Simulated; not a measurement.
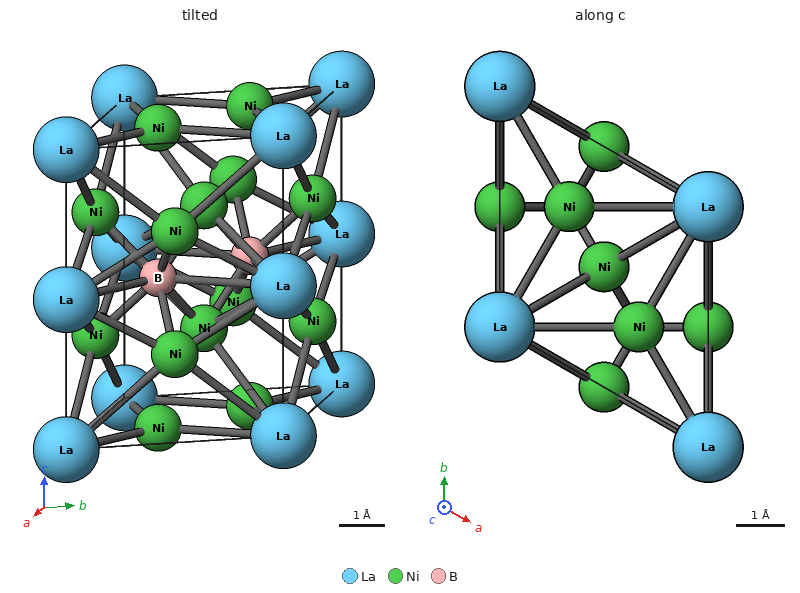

The crystal in a ball-and-stick representation, seen slightly off an axis and along the c axis. The wireframe shows the conventional unit cell.

LaNi4B, space group P6/mmm (No. 191), a = 5.107 Å, b = 5.107 Å, c = 7.015 Å, α = 90.00°, β = 90.00°, γ = 120.00°. The structure was taken from a structure as deposited in the Crystallography Open Database. Earlier steps of the study may have refined or changed the cell and positions. A calculation with the program used it as input.

This one geometry was computed with an electronic-structure code (DFT, plane waves, PAW) at four levels of theory: r2SCAN, PBEsol, LDA and PBE with spin-orbit coupling.

**Which level gives the highest pressure at this volume, and what does that say about its equilibrium volume?**

Highest: PBE with spin-orbit coupling (0.0 GPa), which points to the largest equilibrium volume. Lowest, with the smallest volume: LDA (-11.5 GPa). Levels within 0.5 GPa of each other can't be told apart.

**How does the band gap change with the level of theory?**

All levels give a metal.

**Collect the results in a table.**

| level | cutoff (eV) | k-mesh of the run's cell | gap (eV) | pressure (GPa) | absolute moment (μB/atom) |
| --- | --- | --- | --- | --- | --- |
| r2SCAN | 500 | 6×6×4 | metal | -3.8 | 0.00 |
| PBEsol | 420 | 6×6×4 | metal | -6.7 | 0.00 |
| LDA | 420 | 6×6×4 | metal | -11.5 | 0.00 |
| PBE with spin-orbit coupling | 420 | 6×6×4 | metal | 0.0 | 0.00 |

Gaps are taken on the k-mesh, the band path or extra points of each run.

Wall-clock times with 12 atoms in the input: LDA single point, 12 s; PBEsol single point, 17 s; r2SCAN single point, 47 s; PBE single point with spin-orbit coupling, 2.5 min. They ran on 4 threads of Intel Xeon 6975P-C (Granite Rapids). Launch command: `dft run input.yaml --threads 4 --pin off --max-ram 8192MiB --backend cpu --events-out ev --progress --plain --runs-dir out`. Each time covers all that its run computed. The hosts were shared with other jobs. The program was a development build.
